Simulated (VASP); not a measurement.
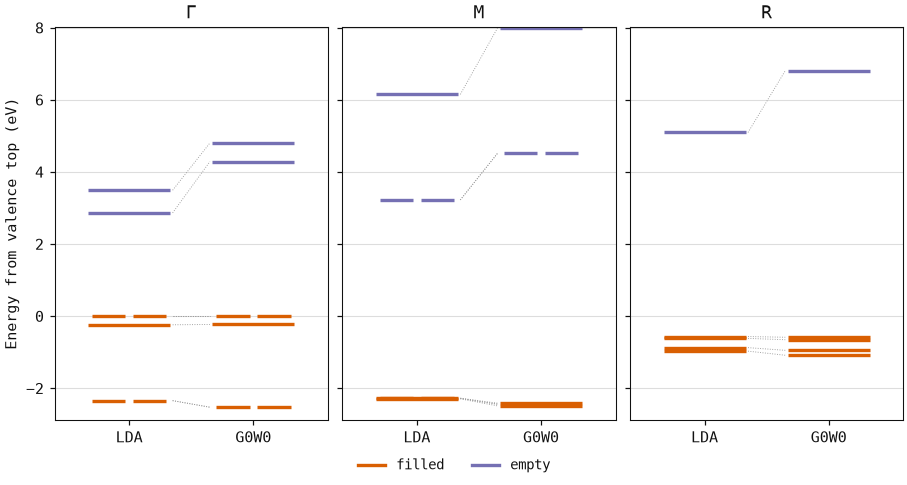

Levels at Γ, M and R in LDA and in G0W0, each set counted from its own valence top. Degenerate partners of corrected states are drawn at the same energy.

System: AlGaN2, space group P-4m2 (No. 115), 4 atoms in the cell; a = 3.141 Å, c = 4.424 Å (tetragonal axes). Starting point: LDA, VASP PAW LDA potentials, release 64 (Ga_d_GW, Al_GW, N_GW), no spin polarisation, no spin-orbit coupling, 4×4×4 k mesh, 500 eV cutoff, Gaussian smearing of 0.01 eV (VASP 6.6.1). Many-body step: G0W0 with GW iterations 1, cutoff of the response function 200 eV, frequency points 50 and empty bands 280.

**By how much does the gap open?**

Over the k points that were corrected, the smallest gap goes from 2.86 eV in LDA (direct at Γ) to 4.28 eV in G0W0 (direct at Γ), a change of +1.42 eV (+50 %).

**What are the quasiparticle weights at the band edges?**

The quasiparticle weight (renormalisation factor) lies between 0.75 and 0.82 for the top filled and first empty levels.

**Is the correction a rigid shift of the empty levels?**

Counted from the valence top, the lowest empty level moves by +1.42 eV at Γ, +1.29 eV at M and +1.71 eV at R; over the 18 points that were corrected the shifts run from +1.29 to +1.87 eV: a spread of 0.58 eV on a mean of 1.55 eV, so one scissor shift doesn't describe this level. At X two empty levels change order: the one that is lowest in LDA moves by +1.92 eV. The top filled level also moves against the valence top, by −0.25 eV at (0.50, 0.50, 0.25).

```csv
k point,LDA direct gap (eV),G0W0 direct gap (eV)
Γ,2.86,4.28
M,5.50,6.93
R,5.66,7.39
```

The k mesh is coarse (spacing up to 0.50 Å⁻¹), so the values aren't converged. Bands, screening cutoff and mesh are small and nothing is extrapolated, so the quasiparticle values aren't converged. The cell comes from a database of computed structures, and whether it is the stable form of this composition wasn't checked.

Run time: the VASP run behind this (4 atoms in its input) took 4.9 min of wall time on 4 MPI ranks of Intel Xeon Platinum 8488C (Sapphire Rapids). The command was `mpirun -np 4 vasp_std > vasp.out`. The host was shared with other jobs.
